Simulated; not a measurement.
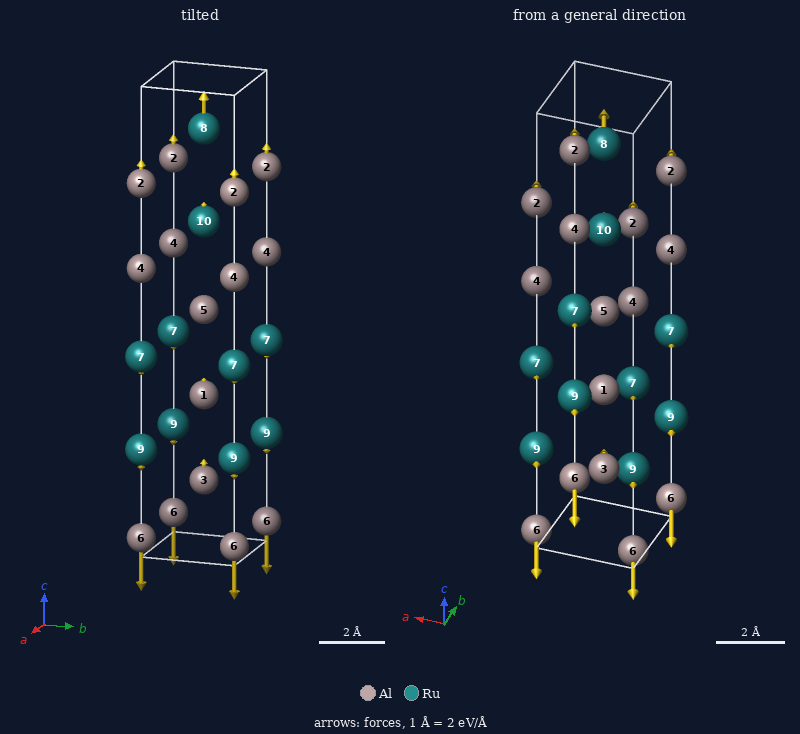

This spheres-only model is shown slightly off an axis and from a general direction. The simulation cell is drawn as a box. The arrows are the computed forces on the atoms.

System: Al₃Ru₂. Calculation details: unnamed code, DFT PBEsol, scalar-relativistic, plane waves, PAW; a basis cut at 420 eV, 15×15×4 k-mesh, Gaussian smearing of 0.15 eV, no spin polarisation.

> Is the structure at rest?

No. The atoms still feel forces of up to about 2.6 eV/Å, far above a usual threshold of 0.01 to 0.03 eV/Å.

> Which atom feels the largest force?

Al6, about 2.6 eV/Å.

Starting structure: a structure listed in the Materials Project. The crystal was then opened or pressed together across a cut. An electronic-structure calculation with the program was run on it.

Cost: the PBEsol single point behind this (10 atoms in its input) needed 38 s of wall time on 2 threads of Intel Xeon Platinum 8259CL (Skylake/Cascade Lake), with a peak memory of 0.82 GiB. The host was shared, and the program was a development build.
